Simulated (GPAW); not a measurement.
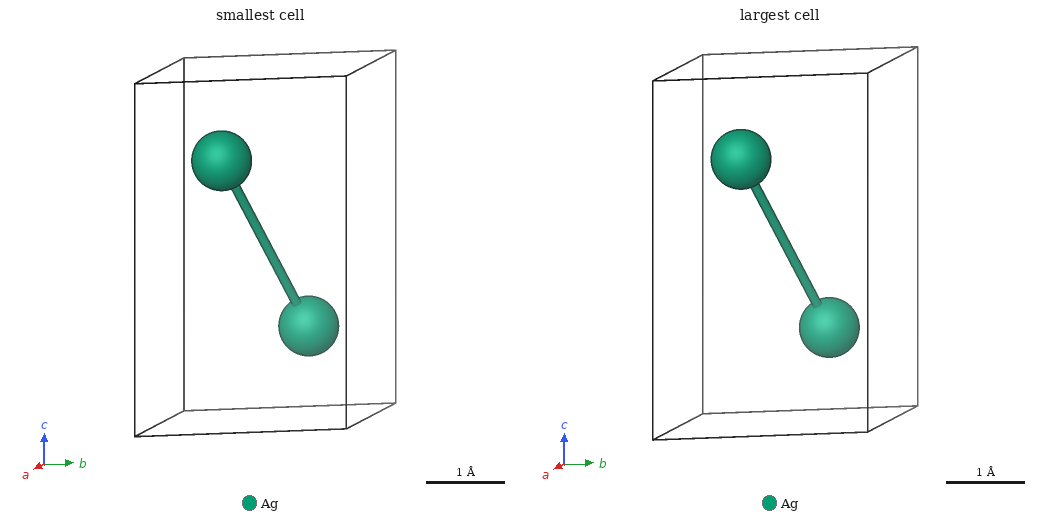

Ag, hexagonal close-packed (Mg type), space group P6₃/mmc (No. 194), relaxed (cell and atoms, zero pressure) with five choices of dispersion term on top of PBEsol; the smallest and the largest of the relaxed conventional cells are drawn to one scale (sticks follow a distance rule). The start was a structure as deposited in the Crystallography Open Database. This isn't the form of Ag at room conditions, which is fcc.

Alike in all runs: GPAW 26.7.0; functional PBEsol; potentials PAW data sets generated in the run's folder for this functional; cutoff 600 eV; k mesh 8 × 8 × 4 on the run's cell of 2 atoms; occupations fermi-dirac, width 0.05 eV; no spin polarisation; no spin-orbit coupling. All runs are metallic.

```tsv
level	volume (Å³/atom)	a (Å)	c (Å)
D4	?	?	?
D3(BJ)-ATM	16.19	2.857	4.581
D3(BJ)	16.02	2.847	4.565
none	16.77	2.887	4.644
D3	16.14	2.861	4.553
```

> What does D4 give?

Volume 16.33 Å³/atom; a 2.864 Å; c 4.597 Å. That is between D3(BJ)-ATM and none in volume.

> Order the levels by the relaxed volume, smallest first.

D3(BJ) (16.02 Å³/atom), D3 (16.14 Å³/atom), D3(BJ)-ATM (16.19 Å³/atom), D4 (16.33 Å³/atom), none (16.77 Å³/atom). Rows within a few tenths of a per cent can't be told apart.

Caveat: the grids may change between steps; the relaxed volumes lie -10 to -6 % from the starting cell; pairwise dispersion terms can overbind metals strongly.

Cost: 5 timed runs behind this (inputs of 2 atoms) needed 85 s to 2 min of wall time each (median 1.9 min), on one thread of Intel Xeon Platinum 8559C (Emerald Rapids). Among them: PBEsol cell relaxation, 85 s; PBEsol+D4 cell relaxation, 1.9 min; PBEsol+D3(BJ) cell relaxation, 1.9 min; PBEsol+D3 cell relaxation, 2 min. This isn't a like-for-like benchmark. The hosts were shared with other jobs, which can slow a run.
